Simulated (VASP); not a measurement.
# SiO2 (Quartz) (P3_121) in VASP: notebook, part 2 of 2

VASP 6.6.1.

### 3 Relaxation of shape and atoms at fixed volume, LDA (a relaxed cell with its volume scaled by 0.98)

The input, INCAR:

```
SYSTEM = SiO2
ALGO = Normal ; EDIFF = 1E-7
EDIFFG = -0.01 ; ENCUT = 600
GGA = CA ; IBRION = 2
ISIF = 4 ; ISMEAR = 0
KPAR = 4 ; LASPH = .TRUE.
LCHARG = .FALSE. ; LREAL = .FALSE.
LWAVE = .FALSE. ; NELM = 80
NSW = 40 ; PREC = Accurate
SIGMA = 0.03
```

The input, KPOINTS:

```
k-points
0
G
  6 6 5
  0 0 0
```

The input, POSCAR:

```
SiO2                                    
1.0
    4.8304330553     -0.0000000000      0.0000000000
   -2.4152165277      4.1832777372      0.0000000000
    0.0000000000     -0.0000000000      5.3296209124
  Si              O             
     3     6
Direct
     0.5361353412048434    0.0000000000000000    0.3333333332999970
     1.0000000000000000    0.5361353412048434    0.6666666667000030
     0.4638646587951565    0.4638646587951565    0.0000000000000000
     0.1336898829254788    0.4110253287433281    0.8885982588750425
     0.5889746712566718    0.7226645541821508    0.2219315921750394
     0.2773354458178492    0.8663101170745212    0.5552649255750455
     0.4110253287433281    0.1336898829254788    0.1114017411249576
     0.7226645541821508    0.5889746712566718    0.7780684078249605
     0.8663101170745212    0.2773354458178492    0.4447350744249547
```

Potentials or basis: VASP PAW LDA potentials, release 64 (Si, O).

Started as:

```sh
$ cat potpaw_LDA.64/Si/POTCAR potpaw_LDA.64/O/POTCAR > POTCAR
$ mpirun -np 4 vasp_std > vasp.out
```

It took 4.3 min on 4 MPI ranks of AMD EPYC 7R13 (Zen 3), shared host; peak memory 0.24 GiB.

It converged, with:

```yaml
Free_energy: -77.9225 eV
Energy_gained_by_relaxing: 2.7 meV/atom
Ionic_steps: 15
Pressure_after_relaxing: 0.7 GPa
Largest_force_after_relaxing: 0.005 eV/Å
Band_gap_on_the_k_mesh: 5.89 eV, indirect (least direct gap 6.16 eV)
```

Forces in eV/Å, atoms in the order of the input:
```
Si   0.003  0.000  0.000
Si  -0.001  0.002  0.000
Si  -0.001 -0.002  0.000
O    0.003 -0.001  0.003
O   -0.001  0.003  0.003
O   -0.003 -0.002  0.003
O   -0.003  0.002 -0.003
O    0.003  0.001 -0.003
O   -0.001 -0.003 -0.003
```

The path:
```tsv
step	energy change (eV)	largest force (eV/Å)	pressure (GPa)
1	0.0000	0.2530	4.26
2	-0.0138	0.1262	2.87
3	-0.0180	0.1193	1.57
4	-0.0195	0.1974	1.27
5	-0.0196	0.1576	1.33
6	-0.0208	0.1332	1.24
7	-0.0232	0.0619	0.96
8	-0.0228	0.0922	0.39
9	-0.0239	0.0247	0.71
10	-0.0240	0.0210	0.71
11	-0.0241	0.0150	0.71
12	-0.0241	0.0157	0.71
13	-0.0242	0.0112	0.71
14	-0.0242	0.0238	0.71
15	-0.0242	0.0048	0.71
```

Final structure:
```
Si O
1.0
     4.82519    0.00000    0.00000
    -2.41259    4.17874    0.00000
     0.00000    0.00000    5.34121
Si O
3 6
Direct
  0.53931 0.00000 0.33333
  0.00000 0.53931 0.66667
  0.46069 0.46069 0.00000
  0.12685 0.40929 0.89241
  0.59071 0.71756 0.22574
  0.28244 0.87315 0.55908
  0.40929 0.12685 0.10759
  0.71756 0.59071 0.77426
  0.87315 0.28244 0.44092
```

Levels at points of the mesh, in eV from the valence-band top:
| k point | band 20 | band 21 | band 22 | band 23 | band 24 | band 25 | band 26 | band 27 | band 28 | band 29 |
| --- | --- | --- | --- | --- | --- | --- | --- | --- | --- | --- |
| (0.00, 0.00, 0.00) | -1.06 | -1.06 | -0.96 | -0.26 | -0.26 | 5.89 | 9.06 | 9.06 | 9.87 | 9.87 |
| (0.50, 0.00, 0.00) | -1.10 | -0.99 | -0.69 | -0.29 | -0.05 | 8.26 | 8.95 | 9.42 | 9.44 | 10.57 |

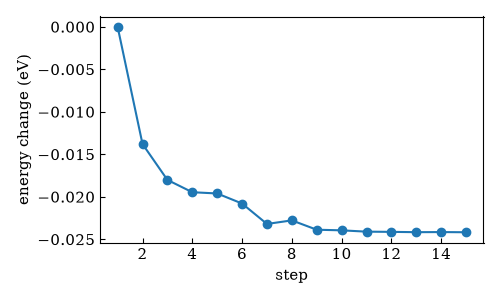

Energy along the run.

Caveat: an odd mesh through Γ misses points on the zone boundary, where band edges often lie.

### 4 Relaxation of shape and atoms at fixed volume, LDA

INCAR is that of step 3.

KPOINTS is that of step 3.

Edit POSCAR of step 3 so:

```diff
@@ -2,5 +2,5 @@
 1.0
-    4.8304330553     -0.0000000000      0.0000000000
-   -2.4152165277      4.1832777372      0.0000000000
-    0.0000000000     -0.0000000000      5.3296209124
+    4.8630721066     -0.0000000000      0.0000000000
+   -2.4315360533      4.2115439848      0.0000000000
+    0.0000000000     -0.0000000000      5.3656329569
   Si              O
```

Started as:

```sh
$ cat potpaw_LDA.64/Si/POTCAR potpaw_LDA.64/O/POTCAR > POTCAR
$ mpirun -np 4 vasp_std > vasp.out
```

It took 32 s on 4 MPI ranks of AMD EPYC 7R13 (Zen 3), shared host; peak memory 0.22 GiB.

The run converged. Its results:

| Property | Result |
| --- | --- |
| Free energy | -77.9333 eV |
| Pressure after relaxing | 0.0 GPa |
| Largest force after relaxing | 0.005 eV/Å |
| Band gap on the k mesh | 5.83 eV, indirect (least direct gap 6.12 eV) |

Forces on the atoms (eV/Å):
```
Si  -0.002  0.000  0.000
Si   0.001 -0.001  0.000
Si   0.001  0.001  0.000
O   -0.004  0.001 -0.001
O    0.002 -0.004 -0.001
O    0.003  0.003 -0.001
O    0.003 -0.003  0.001
O   -0.004 -0.001  0.001
O    0.002  0.004  0.001
```

Final structure:
```yaml
crystal:
  lattice:
    - [4.86307, 0.00000, 0.00000]
    - [-2.43154, 4.21154, 0.00000]
    - [0.00000, 0.00000, 5.36563]
  atoms:
    - { symbol: Si, position: [0.53614, 0.00000, 0.33333] }
    - { symbol: Si, position: [0.00000, 0.53614, 0.66667] }
    - { symbol: Si, position: [0.46386, 0.46386, 0.00000] }
    - { symbol: O, position: [0.13369, 0.41103, 0.88860] }
    - { symbol: O, position: [0.58897, 0.72266, 0.22193] }
    - { symbol: O, position: [0.27734, 0.86631, 0.55527] }
    - { symbol: O, position: [0.41103, 0.13369, 0.11140] }
    - { symbol: O, position: [0.72266, 0.58897, 0.77807] }
    - { symbol: O, position: [0.86631, 0.27734, 0.44473] }
```

Levels at points of the mesh, in eV from the valence-band top:
```csv
k point,band 20,band 21,band 22,band 23,band 24,band 25,band 26,band 27,band 28,band 29
"(0.00, 0.00, 0.00)",-1.05,-1.05,-0.86,-0.29,-0.29,5.83,9.03,9.03,9.71,9.71
"(0.50, 0.00, 0.00)",-1.11,-1.02,-0.73,-0.28,-0.05,8.16,8.86,9.40,9.43,10.43
```

Caveat: the relaxation stopped at its first step, so nothing moved; an odd mesh through Γ misses points on the zone boundary, where band edges often lie.

### 5 Summary

| cell | gap on the mesh (eV) | pressure (GPa) |
| --- | --- | --- |
| atoms relaxed at fixed volume from: a relaxed cell with its volume scaled by 0.96 | 5.97 | 1.7 |
| atoms relaxed at fixed volume from: a relaxed cell with its volume scaled by 0.98 | 5.89 | 0.7 |
| atoms relaxed at fixed volume | 5.83 | 0.0 |

Alike in all rows: task relaxation of shape and atoms at fixed volume; level LDA; potentials or basis VASP PAW LDA potentials, release 64 (Si, O); no spin polarisation; k mesh 6 × 6 × 5; cutoff (eV) 600; smearing gaussian 0.03 eV.

Caveats: an odd mesh through Γ misses points on the zone boundary, where band edges often lie; the relaxation stopped at its first step, so nothing moved (some runs).

Total energies depend on the potentials used, so only differences within one code and one set of settings carry meaning.
